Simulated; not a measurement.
System: Nb₂O₅, space group C2/c (No. 15).

Input of the run:
```
crystal:
  lattice:
    - [6.3933817, -2.4433005836, 0.0434183261]
    - [6.3933817, 2.4433005836, 0.0434183261]
    - [-1.4135327704, 0.0, 5.3687401494]
  atoms:
    - { symbol: Nb, position: [0.3820546938, 0.8992150427, 0.7545699562] }
    - { symbol: Nb, position: [0.1007849573, 0.6179453062, 0.7454300438] }
    - { symbol: Nb, position: [0.6179453062, 0.1007849573, 0.2454300438] }
    - { symbol: Nb, position: [0.8992150427, 0.3820546938, 0.2545699562] }
    - { symbol: O, position: [0.4412850874, 0.3373032351, 0.5233882334] }
    - { symbol: O, position: [0.6626967649, 0.5587149126, 0.9766117666] }
    - { symbol: O, position: [0.5587149126, 0.6626967649, 0.4766117666] }
    - { symbol: O, position: [0.3373032351, 0.4412850874, 0.0233882334] }
    - { symbol: O, position: [0.7240103666, 0.8647344111, 0.8720040135] }
    - { symbol: O, position: [0.1352655889, 0.2759896334, 0.6279959865] }
    - { symbol: O, position: [0.2759896334, 0.1352655889, 0.1279959865] }
    - { symbol: O, position: [0.8647344111, 0.7240103666, 0.3720040135] }
    - { symbol: O, position: [0.1057844031, 0.8942155969, 0.75] }
    - { symbol: O, position: [0.8942155969, 0.1057844031, 0.25] }
basis:
  ecutwfc: 420
kpoints:
  mp_grid: { grid: [6, 6, 4] }
hamiltonian:
  xc: pbesol
scf:
  occupations: { method: fixed }
output:
  eigenvalues: true
phonons:
  method: dfpt
  dielectric: true
  rigid_motions: translations
```

Command:
```bash
dft run input.yaml --threads 4 --pin off --max-ram 12288MiB --backend cpu --events-out ev --progress --plain --runs-dir out
```

Calculation: infrared-active and silent optical phonons at the zone centre of an insulator with atoms at rest in the given cell, intensity summed over the level, zero macroscopic field, imaginary frequencies are negative; PAW. Level: PBEsol, no spin polarisation.

| setting | value |
| --- | --- |
| wave cutoff | 420 eV |
| k mesh | 6×6×4 |
| occupations | fixed |
| pressure | 0 GPa |

What does the calculation give for the infrared spectrum of the zone-centre phonons?

The strongest infrared line is at 459.5 cm⁻¹, followed by 727.6 (81 % of it), 216.0 (79 % of it) and 274.5 (46 % of it).

```csv
frequency (cm⁻¹),infrared ((D/Å)²/amu)
104.3,0
109.6,0
135.1,0
165.4,0
188.4,42.4
193.9,8.97
198.4,0
216.0,92
233.7,24.9
235.0,0
239.4,0
246.9,9.69
249.7,0
274.5,53.2
274.9,0
288.1,11
310.2,0
312.9,49.1
317.7,4.65
352.6,0
368.5,0
379.6,18.7
409.9,0
410.5,0
420.7,51.1
429.1,0
433.7,31.8
449.9,10.2
459.5,117
464.8,0
484.7,46.6
539.0,0
581.1,0
606.6,0
727.6,94.6
727.8,0
788.9,23.9
885.2,29.3
921.8,0
```

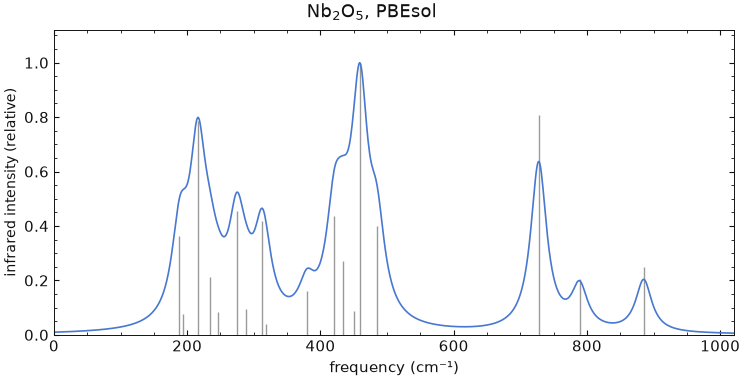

Lines are broadened by Lorentzians of 29 cm⁻¹ full width; the spectrum is scaled to its strongest line. These are zero-field (TO) frequencies; inactive modes don't show.

Run time: the PBEsol phonon run behind this needed 12 min (wall time) on 4 threads of Arm Neoverse V1, with a peak memory of 3.9 GiB. The host was shared, and the program was a development build.
